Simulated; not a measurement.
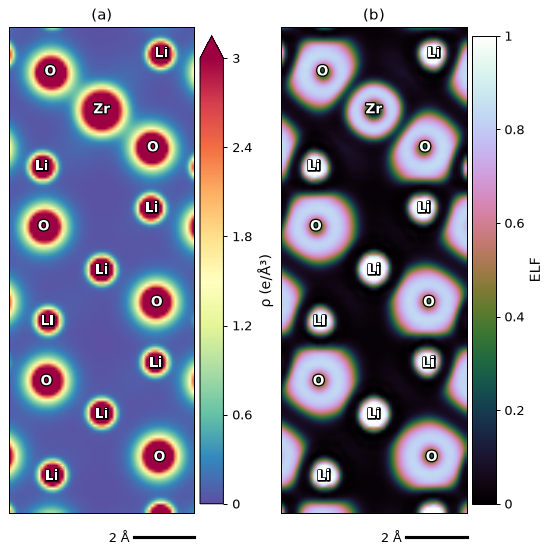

Li8ZrO6. (a) valence pseudo-density; (b) electron localisation function on the (010) plane of the conventional cell.

Space group R-3; a cell that goes back to a database of computed crystals (as listed there, or changed since), not necessarily the ambient phase; started from the database structure prototype, which need not be the ambient phase.

All numbers below come from DFT, PBE0, plane waves, PAW.

In a PAW calculation such maps are meaningful between the atoms, not at the nuclei.

What does the map show?

- The plane passes through Li, Zr and O nuclei.
- Zr–O (2.12 Å): ρ is about 0.65 e/Å³ halfway; the ELF peaks at about 0.80 in the valence shell of O, 0.6 Å from its nucleus, and drops to about 0.20 between the two atoms: no shared electron pair shows on this line.
- Li–O (2.00 Å): ρ is about 0.36 e/Å³ halfway; the ELF peaks at about 0.85 in the valence shell of O, 0.6 Å from its nucleus, and falls to about 0 next to Li; an ionic contact with no shared pair.
- Li–O (2.13 Å): the density is about 0.27 e/Å³ at the midpoint; the ELF peaks at about 0.85 in the valence shell of O, 0.6 Å from its nucleus, and falls to about 0 next to Li; a largely ionic contact.
- Between the atoms the lowest density in this plane is 0.02 e/Å³.
- The features right at Li and Zr lie inside the PAW spheres, where the map follows smoothed inner orbitals and isn't to be read closely.

Metal or insulator at this level of theory?

It is gapped, with a Kohn–Sham gap of 7.4 eV at the computed k-points (the band edges may lie off the mesh, which would make the gap smaller).

Time and hardware: the PBE0 single point behind this (15 atoms in its input) took 91 s of wall time on one NVIDIA H100 GPU, with 2 threads of AMD EPYC 7R13 (Zen 3). The host was shared with other jobs. The program was a development build.
